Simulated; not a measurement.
## Single-point calculation, with input and output: La₂O₃ (part 2 of 2)

La₂O₃ (P-3m1, 5 atoms in the cell); DFT, PBE0, plane waves, PAW, no spin polarisation; cutoff 420 eV, 6×6×2 k-mesh, fixed occupations. The structure derives from a Materials Project entry. The geometry comes from this level: r2SCAN.

Geometry of the input (Å; fractional positions):
```
3.9351  0.0000  0.0000
-1.9676  3.4079  0.0000
0.0000  0.0000  6.1262
La 0.6667  0.3333  0.7538
La 0.3333  0.6667  0.2462
O  0.6667  0.3333  0.3539
O  0.3333  0.6667  0.6461
O  0.0000  0.0000  0.0000
```

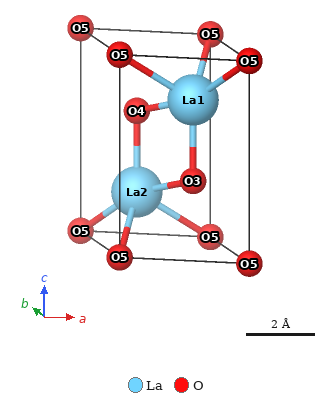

**Figure 1.** The structure (ball-and-stick view of the cell of the calculation, seen slightly off an axis; atoms are numbered from 1 in the order of the input). An atom can appear more than once, as a periodic image.

## Output, continued
```
SCF iter   1: F=—  HF=-14218.673611 eV  |F-HF|=—  |Δ(HF+E_count)|=         —  Δρ=1.19e-4  dr2=1.19e-5  ethr=1.26e-6  ⟨swp⟩=8.8  Hψ=1153  notcnv=0
preconditioner: auto → none  [insulator: Δε(μ)=6.028 eV  Ē_g=16.078 eV  n_scr=22 (ndim 8)  ℏωp=24.6 eV  f_vac=0.025]
SCF iter   2: F=—  HF=-14218.673610 eV  |F-HF|=—  |Δ(HF+E_count)|=   1.18e-6  Δρ=2.22e-5  dr2=6.80e-7  ethr=2.53e-8  ⟨swp⟩=6.1  Hψ=1208  notcnv=0
SCF iter   3: F=—  HF=-14218.673612 eV  |F-HF|=—  |Δ(HF+E_count)|=   1.97e-6  Δρ=1.34e-5  dr2=1.00e-7  ethr=8.52e-10  ⟨swp⟩=6.4  Hψ=1552  notcnv=0  defer=57
SCF iter   4: F=—  HF=-14218.673612 eV  |F-HF|=—  |Δ(HF+E_count)|=   2.18e-8  Δρ=3.35e-6  dr2=1.67e-8  ethr=1.90e-10  ⟨swp⟩=5.5  Hψ=1177  notcnv=0  defer=49
SCF iter   5: F=-14218.673612 eV  HF=-14218.673612 eV  |F-HF|=2.22e-9  |Δ(HF+E_count)|=   5.03e-8  Δρ=2.03e-6  dr2=3.17e-9  ethr=2.86e-11  ⟨swp⟩=7.0  Hψ=1464  notcnv=0  defer=52
SCF 3 converged in 5 iterations: F = -14218.673612 eV  dr2 = 3.17e-9
  Residual-converged pass: ⟨swp⟩=3.6  Hψ=960  notcnv=0  max |occ|·‖R‖ = 7.0e-7 eV (tolerance 7.0e-7 eV)  dr2=3.16e-9  dr2_onsite=2.55e-10  max |Δocc| = 0.0e0
hybrid outer 2: dexx = +2.370e-6 eV, tail = 4.82e-8 eV, Δε = 4.85e-3 eV (about 1.43e-4 eV left of the loop's levels), ΔF = 2.66e-3 eV/Å (tail 7.47e-4)
the search or the solves at the SCF's close seem to have found levels that the self-consistency loop had missed (the run counts 8). By its estimate they hold under 1e-12 electrons; where the run keeps them, the occupations were computed again with them
NSCF: frozen V_eff on 8 k-points
hybrid SCF converged: 2 outer / 14 inner (+3 warm-up), last move |dexx| = 2.37e-6 eV, tail = 4.82e-8 eV
Stability not checked: this state was not tested for a lower state beside it, because the functional holds exact exchange (a hybrid, or Hartree-Fock), whose exchange loop this test does not read (fock_operator; see scf.lower_state_search)
Free energy (F): -14218.673612 eV
Frozen-core exchange: fock
Harris-Foulkes:  -14218.673612 eV  (|F-HF|=2.22e-9)
Internal energy: -14218.673612 eV  (E = F + TS)
E sigma→0 (E₀):  -14218.673612 eV
Fermi energy:    8.318625 eV
--- Per-component energies (eV) ---
  E_band       = -90.854938
  E_kinetic    = 915.167556
  E_local      = -1535.485275  (includes V_loc(G=0)·N_el)
  E_nonlocal   = 329.544242
  E_hartree    = 550.091783
  E_xc         = -389.948790
  E_vxc        = -450.748311  (∫ρ·V_xc dr)
  E_exx        = -119.099516  (= α·E_x^exact, valence–valence)
  E_paw        = -11308.027002  (= ΣΔE_a)
  E_vpaw       = -211.323645  (= ΣTr[D̂ρ^β])
  E_aug_tail   = 0.007168  (compensation charges beyond the density's cutoff)
  E_ewald      = -2660.496744
  E_core_change = -0.427030  (= ΣΔE_core)
  E_smearing   = -0.000000  (= −TS)
  E_closure    = -0.000002  (closes the sum)
  Σ components = -14218.673612   (vs F -14218.673612, Δ=0.00e0)
--- Forces (eV/Å), atoms counted from 1 ---
  atom   1  La    -0.00000000    -0.00000000    -0.17587602
  atom   2  La     0.00000000     0.00000000     0.17587602
  atom   3  O      0.00000000    -0.00000000    -0.02592613
  atom   4  O      0.00000000     0.00000000     0.02592613
  atom   5  O      0.00000000     0.00000000     0.00000000
  max |Σ_I F_I| component: 1.88e-17 eV/Å
--- Stress (GPa, compression-positive) ---
       -1.373848       0.000000       0.000000
        0.000000      -1.373848      -0.000000
        0.000000      -0.000000      -0.537496
  P = ⅓ Tr σ = -1.0951 GPa (-10.951 kbar)
--- Band table (eV; the first three rows and the last of 14) ---
  k-point 0: bands = ["-23.4581", "-23.1933", "-10.1060", "-8.9344", "-8.4585", "-5.7650", "-5.7650", "-5.5129", "-5.5129", "-5.4014", "-4.7806", "5.7159", "5.7159", "5.9229", "5.9229", "6.0814", "6.5076", "7.9286", "7.9286", "8.2223", "15.1016", "15.3082", "15.3082", "15.7587", "17.1179"]
  k-point 1: bands = ["-23.3443", "-23.3126", "-9.9341", "-8.9574", "-8.6874", "-5.6856", "-5.6856", "-5.5942", "-5.5942", "-5.2788", "-4.7540", "5.3432", "5.3432", "5.5021", "6.2668", "6.2668", "7.2789", "7.4687", "8.0224", "8.0224", "15.7093", "15.7093", "15.9966", "16.0958", "17.1267"]
  k-point 2: bands = ["-23.4073", "-23.1728", "-10.1326", "-9.3611", "-8.7064", "-5.8818", "-5.5529", "-5.5427", "-5.4682", "-5.3499", "-4.6370", "5.5933", "5.9641", "6.0964", "6.1680", "6.1958", "7.1224", "7.5467", "7.9098", "8.1201", "15.1281", "15.5245", "15.6272", "15.9996", "17.0162"]
  k-point 13: bands = ["-23.1608", "-23.1608", "-10.5302", "-10.5302", "-8.8862", "-6.4253", "-5.7877", "-5.7877", "-5.4076", "-4.2765", "-4.2765", "5.8342", "5.8342", "6.4882", "6.8422", "6.8422", "7.6731", "8.0112", "8.0112", "8.0844", "14.9395", "15.7088", "16.3497", "16.3497", "17.1748"]
```

## File bands.tsv
```
# k_distance	band_0	band_1	band_2	band_3	band_4	band_5	band_6	band_7	band_8	band_9	band_10	band_11	band_12	band_13	band_14	band_15	band_16	band_17	band_18	band_19	band_20	band_21	band_22	band_23	band_24
# fermi_ev = 8.318625
# lock_threshold_ev = 1e-6
# [0, 0, 0] at k_distance = 0.000000
# [0.5, 0, 0] at k_distance = 0.921856
# [0.3333333333, 0.3333333333, 0] at k_distance = 1.454091
# [0, 0, 0.5] at k_distance = 2.635643
# [0.5, 0, 0.5] at k_distance = 3.557500
# [0.3333333333, 0.3333333333, 0.5] at k_distance = 4.089734
# [0, 0.5, 0.5] at k_distance = 4.621968
# [0, 0.5, 0] at k_distance = 5.134778
# levels_relative_to = fermi_ev
# free_energy_ev = -14218.673612
# largest_residual_norms_ev = 1.292e-4 1.215e-4 7.338e-4 7.670e-4 5.572e-4 3.841e-4 3.437e-4 3.357e-4 3.363e-4 4.889e-4 5.430e-4 1.437e-3 2.038e-3 1.913e-3 1.578e-3 1.860e-3 2.858e-3 1.771e-3 3.365e-3 3.365e-3 1.257e-3 9.050e-4 1.205e-3 1.928e-3 2.350e-3
0.000000	-31.776722	-31.511965	-18.424610	-17.253040	-16.777107	-14.083596	-14.083596	-13.831543	-13.831543	-13.720058	-13.099258	-2.602738	-2.602738	-2.395763	-2.395763	-2.237188	-1.810979	-0.390057	-0.390057	-0.096338	6.782940	6.989558	6.989558	7.440124	8.799295
0.921856	-31.541241	-31.456063	-18.781525	-18.750800	-16.892278	-14.755407	-14.494730	-14.022095	-13.934305	-12.586729	-12.484546	-2.379258	-2.165964	-2.107041	-1.374890	-0.849974	-0.768323	-0.704747	-0.460072	-0.318685	6.127445	7.657911	7.911961	8.491369	8.680138
1.454091	-31.480022	-31.480022	-18.775644	-18.775644	-17.242560	-14.472343	-14.472343	-14.435425	-14.009606	-12.334919	-12.334919	-1.749070	-1.749070	-1.693710	-1.392582	-1.392582	-0.903178	-0.886411	-0.886411	-0.126292	6.030591	7.419305	7.419305	8.582549	8.666903
2.635643	-31.662946	-31.631260	-18.252681	-17.275981	-17.006040	-14.004231	-14.004231	-13.912853	-13.912853	-13.597446	-13.072627	-2.975462	-2.975462	-2.816508	-2.051808	-2.051808	-1.039742	-0.849900	-0.296239	-0.296239	7.390674	7.390674	7.677992	7.777149	8.808117
3.557500	-31.505904	-31.490843	-18.992569	-18.689983	-16.763378	-14.280929	-14.253900	-14.203506	-14.149182	-13.119764	-12.153525	-3.226025	-2.280231	-1.633757	-1.297024	-1.068271	-1.037018	-0.796950	-0.394115	0.000000	6.992341	7.185528	8.552987	8.635795	8.716446
4.089734	-31.479420	-31.479420	-18.848795	-18.848795	-17.204798	-14.743931	-14.106300	-14.106300	-13.726234	-12.595125	-12.595125	-2.484426	-2.484426	-1.830438	-1.476466	-1.476466	-0.645492	-0.307410	-0.307410	-0.234270	6.620849	7.390144	8.031040	8.031040	8.856223
4.621968	-31.505904	-31.490843	-18.992569	-18.689983	-16.763378	-14.280929	-14.253900	-14.203506	-14.149182	-13.119764	-12.153525	-3.226025	-2.280231	-1.633757	-1.297024	-1.068271	-1.037018	-0.796950	-0.394115	0.000000	6.992341	7.185528	8.552987	8.635795	8.716446
5.134778	-31.541241	-31.456063	-18.781525	-18.750800	-16.892278	-14.755407	-14.494730	-14.022095	-13.934305	-12.586729	-12.484546	-2.379258	-2.165964	-2.107041	-1.374890	-0.849974	-0.768323	-0.704747	-0.460072	-0.318685	6.127445	7.657911	7.911961	8.491369	8.680138
```

## File rho_z.tsv
```
# z_ang	rho[e/angstrom^3]
# format = dft-planar-average/11
# lattice	3.935101540	0.000000000	0.000000000
# lattice	-1.967550770	3.407897900	0.000000000
# lattice	0.000000000	0.000000000	6.126227161
# sites	5
# site	57	1.967550770	1.135965967	4.618214474
# site	57	0.000000000	2.271931934	1.508012687
# site	8	1.967550770	1.135965967	2.167987808
# site	8	0.000000000	2.271931934	3.958239352
# site	8	0.000000000	0.000000000	0.000000000
0.000000	5.652187e-1
0.136138	5.383255e-1
0.272277	4.676786e-1
0.408415	3.848531e-1
0.544554	3.300088e-1
0.680692	3.217988e-1
0.816830	3.485882e-1
0.952969	3.895493e-1
1.089107	4.303289e-1
1.225245	4.674602e-1
1.361384	5.071661e-1
1.497522	5.573060e-1
1.633661	6.259452e-1
1.769799	7.129494e-1
1.905937	7.934637e-1
2.042076	8.271606e-1
2.178214	7.880604e-1
2.314352	6.793450e-1
2.450491	5.284126e-1
2.586629	3.756113e-1
2.722768	2.573232e-1
2.858906	1.863848e-1
2.995044	1.545325e-1
3.131183	1.545325e-1
3.267321	1.863848e-1
3.403460	2.573232e-1
3.539598	3.756113e-1
3.675736	5.284126e-1
3.811875	6.793450e-1
3.948013	7.880604e-1
4.084151	8.271606e-1
4.220290	7.934637e-1
4.356428	7.129494e-1
4.492567	6.259452e-1
4.628705	5.573060e-1
4.764843	5.071661e-1
4.900982	4.674602e-1
5.037120	4.303289e-1
5.173258	3.895493e-1
5.309397	3.485882e-1
5.445535	3.217988e-1
5.581674	3.300088e-1
5.717812	3.848531e-1
5.853950	4.676786e-1
5.990089	5.383255e-1
```

## File v_z.tsv
```
# z_ang	v_es[eV]	v_tot[eV]
# format = dft-planar-average/11
# xc	pbe0
# density_cutoff_ev	1680
# datasets	La=:simpson_from_first_knot:soft:fock:shift=0	O=:simpson_from_first_knot:soft:fock:shift=0
# lattice	3.935101540	0.000000000	0.000000000
# lattice	-1.967550770	3.407897900	0.000000000
# lattice	0.000000000	0.000000000	6.126227161
# sites	5
# site	57	1.967550770	1.135965967	4.618214474
# site	57	0.000000000	2.271931934	1.508012687
# site	8	1.967550770	1.135965967	2.167987808
# site	8	0.000000000	2.271931934	3.958239352
# site	8	0.000000000	0.000000000	0.000000000
0.000000	8.131787e0	6.216633e-1
0.136138	8.262408e0	7.635070e-1
0.272277	8.574858e0	9.732414e-1
0.408415	8.813473e0	1.127293e0
0.544554	8.754529e0	1.079734e0
0.680692	7.977671e0	2.187120e-1
0.816830	6.264749e0	-1.682806e0
0.952969	4.386973e0	-3.827857e0
1.089107	2.953879e0	-5.542316e0
1.225245	2.073949e0	-6.702719e0
1.361384	1.686155e0	-7.368727e0
1.497522	1.258369e0	-8.095647e0
1.633661	3.028929e-1	-9.320820e0
1.769799	-5.841050e-1	-1.037754e1
1.905937	-8.343458e-1	-1.064207e1
2.042076	-1.620208e-1	-9.799772e0
2.178214	1.529909e0	-7.739641e0
2.314352	3.957701e0	-4.736936e0
2.450491	6.620843e0	-1.395292e0
2.586629	9.059581e0	1.802746e0
2.722768	1.118668e1	4.456081e0
2.858906	1.272756e1	6.273862e0
2.995044	1.329499e1	7.210956e0
3.131183	1.329499e1	7.210956e0
3.267321	1.272756e1	6.273862e0
3.403460	1.118668e1	4.456081e0
3.539598	9.059581e0	1.802746e0
3.675736	6.620843e0	-1.395292e0
3.811875	3.957701e0	-4.736936e0
3.948013	1.529909e0	-7.739641e0
4.084151	-1.620208e-1	-9.799772e0
4.220290	-8.343458e-1	-1.064207e1
4.356428	-5.841050e-1	-1.037754e1
4.492567	3.028929e-1	-9.320820e0
4.628705	1.258369e0	-8.095647e0
4.764843	1.686155e0	-7.368727e0
4.900982	2.073949e0	-6.702719e0
5.037120	2.953879e0	-5.542316e0
5.173258	4.386973e0	-3.827857e0
5.309397	6.264749e0	-1.682806e0
5.445535	7.977671e0	2.187120e-1
5.581674	8.754529e0	1.079734e0
5.717812	8.813473e0	1.127293e0
5.853950	8.574858e0	9.732414e-1
5.990089	8.262408e0	7.635070e-1
```

## Key numbers

| quantity | value |
| --- | --- |
| outcome | converged |
| space group (tolerance 0.01 Å) | P-3m1 (164) |
| electrons treated | 40 |
| free energy | −14218.6736 eV |
| Fermi energy | 8.319 eV |
| gap on the k-point mesh | 6.03 eV |
| pressure | −1.10 GPa |
| largest force (length of the vector) | 0.176 eV/Å |
| hardware | 4 threads of Arm Neoverse V1, 24 GiB of memory available, shared host |
| wall time | 64 s (CPU time 3.7 min) |
| peak memory | 1.4 GiB |

## Remarks

Warnings of the run: the exchange loop's threshold is looser than advised for the stress; the SCF threshold is looser than advised for the printed stress.
